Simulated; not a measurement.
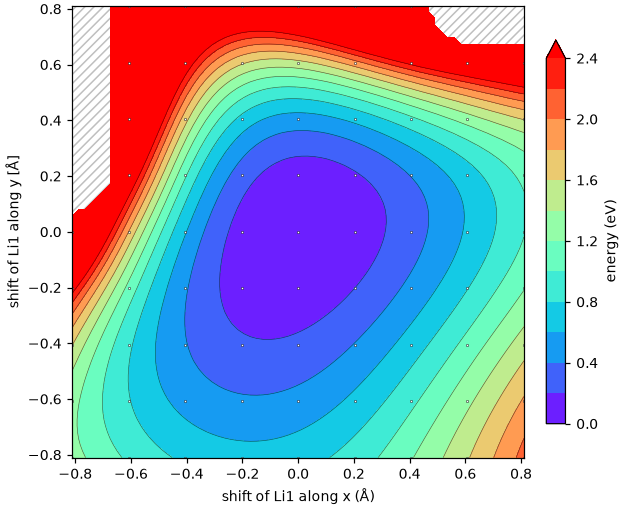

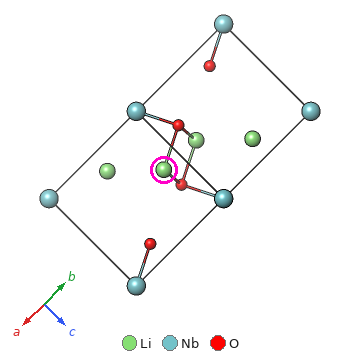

Energy landscape of Li₄NbO₄ (I4/m, No. 87; 9 atoms in the cell). One atom moved over a plane, all else fixed (x along [1 0 0], y along [0 −1 0], z along [0 0 −1] of the conventional cell). The first coordinate is: shift of Li1 along x; the second: shift of Li1 along y. Nothing is relaxed (all other atoms fixed). The grid has 9 × 9 points. At 6 points there is no value (left out of the scan, as a rule where atoms come close). Points are written as (first, second). Energies: eV per cell, counted from the lowest grid point. These are results of an electronic-structure code, DFT PBEsol, scalar-relativistic, plane waves, PAW, not measurements. Settings: cutoff 420 eV, k-mesh 10×10×10, gaussian smearing 0.05 eV, no spin polarisation.

In the figure: filled contours, dots at the grid points, one colour for all values above the top of the scale, hatched blanks where no value was computed. Between grid points the surface is interpolated. The second picture is the structure at the lowest point

Question: Describe this landscape.

Answer: The lowest grid point is at (0.000 Å, 0.000 Å). No other kind of well shows on this grid. The highest grid point, (−0.608 Å, 0.810 Å), lies 6.98 eV above the lowest. Fitted over the points near the minimum, the curvatures are about 3.2 and 5.9 eV/Å² along the soft and the stiff direction. The gap on the k-mesh is 1.3 eV at the lowest point and runs from 1.1 to 1.3 eV over the map.

The values on the grid:

```
shift of Li1 along y ↓, shift of Li1 along x →  −0.810  −0.608  −0.405  −0.203  0.000  0.203  0.405  0.608  0.810
                                         0.810       –    6.98    4.12    3.32   3.74   4.84   6.08      –      –
                                         0.608       –    5.52    2.65    1.64   1.54   1.93   2.48   2.96   3.20
                                         0.405       –    4.12    1.68    0.74   0.52   0.66   0.96   1.30   1.61
                                         0.203       –    2.82    1.02    0.30   0.10   0.18   0.41   0.71   1.05
                                         0.000    4.21    1.79    0.61    0.12   0.00   0.09   0.32   0.63   0.99
                                        −0.203    2.51    1.13    0.42    0.12   0.07   0.20   0.45   0.79   1.19
                                        −0.405    1.60    0.84    0.41    0.23   0.24   0.41   0.69   1.07   1.51
                                        −0.608    1.27    0.81    0.54    0.43   0.47   0.65   0.95   1.35   1.82
                                        −0.810    1.28    0.97    0.76    0.68   0.72   0.89   1.18   1.58   2.07
```

The input of one point:

```yaml
crystal:
  lattice:
    - [-3.8119495391, 3.8119495391, 1.6301049253]
    - [3.8119495391, -3.8119495391, 1.6301049253]
    - [3.8119495391, 3.8119495391, -1.6301049253]
  atoms:
    - { symbol: Li, position: [0.3341549847, 0.157328022, 0.4914830067] }
    - { symbol: Li, position: [0.842671978, 0.3341549847, 0.1768269627] }
    - { symbol: Li, position: [0.157328022, 0.6658450153, 0.8231730373] }
    - { symbol: Li, position: [0.6658450153, 0.842671978, 0.5085169933] }
    - { symbol: Nb, position: [0.0, 0.0, 0.0] }
    - { symbol: O, position: [0.7589255465, 0.0797104317, 0.8386359782] }
    - { symbol: O, position: [0.9202895683, 0.7589255465, 0.6792151148] }
    - { symbol: O, position: [0.0797104317, 0.2410744535, 0.3207848852] }
    - { symbol: O, position: [0.2410744535, 0.9202895683, 0.1613640218] }
basis:
  ecutwfc: 420
kpoints:
  mp_grid: { grid: [10, 10, 10] }
hamiltonian:
  xc: pbesol
  pseudopotentials: { kind: paw, paw: { folder: soft_1 } }
scf:
  occupations: { method: gaussian, width: 0.05 }
output:
  forces: true
  stress: true
  eigenvalues: true
```

Each point was launched as `dft run input.yaml --threads 4 --pin off --max-ram 8192MiB --backend cpu --events-out ev --progress --plain --runs-dir out`. The whole map (75 points run) took 25 min on 4 threads of Arm Neoverse V2, on a shared host.
